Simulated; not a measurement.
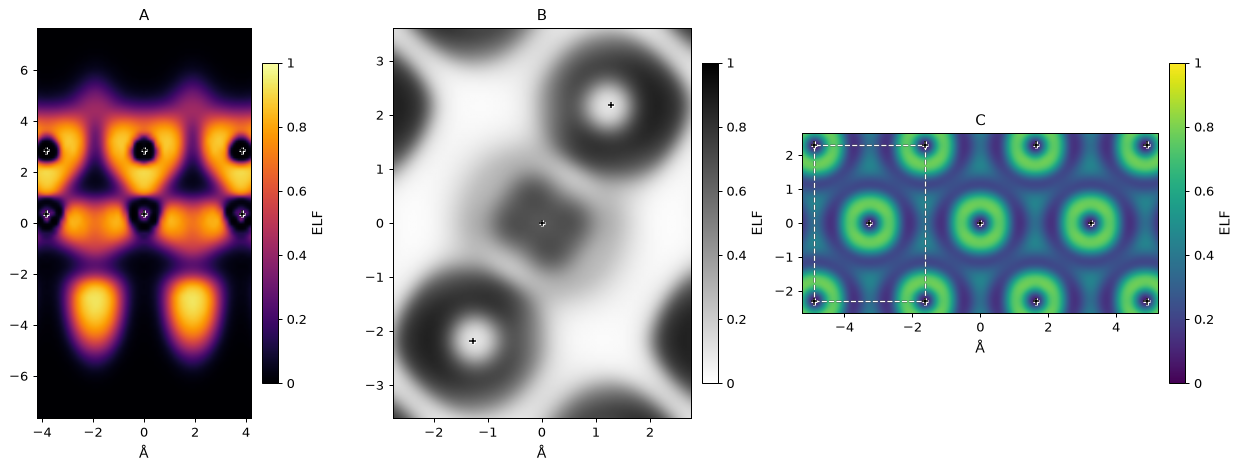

The electron localisation function of 3 systems, each on a plane through atoms (crosses mark nuclei in the plane).

Level of theory: DFT PBE+D3(BJ), scalar-relativistic, plane waves, PAW.

System 1: Nb, the (101) plane of the conventional cell. Space group Im-3m; computed without spin polarisation.

```cif
data_structure
_symmetry_space_group_name_H-M 'P 1'
_symmetry_Int_Tables_number 1
_cell_length_a 3.2667
_cell_length_b 3.2667
_cell_length_c 3.2667
_cell_angle_alpha 90.000
_cell_angle_beta 90.000
_cell_angle_gamma 90.000
_cell_volume 34.86
loop_
_atom_site_label
_atom_site_type_symbol
_atom_site_fract_x
_atom_site_fract_y
_atom_site_fract_z
_atom_site_occupancy
Nb1 Nb 0.00000 0.00000 0.00000 1
Nb2 Nb 0.50000 0.50000 0.50000 1
```

System 2: PtSe2, the (110) plane of the conventional cell. Space group P-3m1.

```cif
data_structure
_symmetry_space_group_name_H-M 'P 1'
_symmetry_Int_Tables_number 1
_cell_length_a 3.7717
_cell_length_b 3.7717
_cell_length_c 4.8218
_cell_angle_alpha 90.000
_cell_angle_beta 90.000
_cell_angle_gamma 120.000
_cell_volume 59.40
loop_
_atom_site_label
_atom_site_type_symbol
_atom_site_fract_x
_atom_site_fract_y
_atom_site_fract_z
_atom_site_occupancy
Pt1 Pt 0.00000 0.00000 0.00000 1
Se1 Se 0.33333 0.66667 0.26554 1
Se2 Se 0.66667 0.33333 0.73446 1
```

System 3: AlP (slab), the (100) plane of the calculation cell, a cut from vacuum to vacuum. Relaxed with some atoms or directions held in place (force components of up to 1.0 eV/Å remain).

```cif
data_structure
_symmetry_space_group_name_H-M 'P 1'
_symmetry_Int_Tables_number 1
_cell_length_a 7.7103
_cell_length_b 7.7103
_cell_length_c 23.0823
_cell_angle_alpha 90.000
_cell_angle_beta 90.000
_cell_angle_gamma 120.000
_cell_volume 1188.36
loop_
_atom_site_label
_atom_site_type_symbol
_atom_site_fract_x
_atom_site_fract_y
_atom_site_fract_z
_atom_site_occupancy
P1 P 0.50000 0.00000 0.34659 1
P2 P 0.50000 0.50000 0.34659 1
P3 P 0.00000 0.00000 0.34659 1
P4 P 0.00000 0.50000 0.34659 1
Al1 Al 0.16667 0.83333 0.38068 1
Al2 Al 0.16667 0.33333 0.38068 1
Al3 Al 0.66667 0.83333 0.38068 1
Al4 Al 0.66667 0.33333 0.38068 1
P5 P 0.66667 0.83333 0.48295 1
P6 P 0.66667 0.33333 0.48295 1
P7 P 0.16667 0.83333 0.48295 1
P8 P 0.16667 0.33333 0.48295 1
Al5 Al 0.33333 0.66667 0.51281 1
Al6 Al 0.33333 0.16667 0.51281 1
Al7 Al 0.83333 0.66667 0.51281 1
Al8 Al 0.83333 0.16667 0.51281 1
P9 P 0.83333 0.66667 0.62015 1
P10 P 0.83333 0.16667 0.62015 1
P11 P 0.33333 0.66667 0.62015 1
P12 P 0.33333 0.16667 0.62015 1
Al9 Al 0.50000 0.50000 0.64692 1
Al10 Al 0.50000 0.00000 0.64692 1
Al11 Al 0.00000 0.50000 0.64692 1
Al12 Al 0.00000 0.00000 0.64692 1
```

**Match each panel to its system.**

Panel A is system 3, AlP: the plane holds Al and P. Al–P (2.48 Å): the ELF peaks at about 0.90 in the valence shell of P, 0.9 Å from its nucleus, and is about 0.90 at the midpoint. Panel B is system 2, PtSe2: the plane holds Pt and Se. Pt–Se (2.53 Å): the ELF is about 0.50 at the midpoint. Panel C is system 1, Nb: the plane holds Nb. Nb–Nb (2.83 Å): the ELF is about 0.25 at the midpoint: no shared electron pair shows on this line.

Wall-clock times: PBE+D3(BJ) cell relaxation (2 runs), 1.7 s to 1.7 min each on 1 to 4 threads; PBE+D3(BJ) relaxation (24 atoms), 65 s on 2 threads. They ran on various AMD EPYC, Arm Neoverse and Intel Xeon processors. Launch command of the longest: `dft run input.yaml --threads 1 --pin off --max-ram 2560MiB --backend cpu --events-out ev --progress --plain --runs-dir out`. This isn't a like-for-like benchmark. The hosts were shared, and the program was a development build.
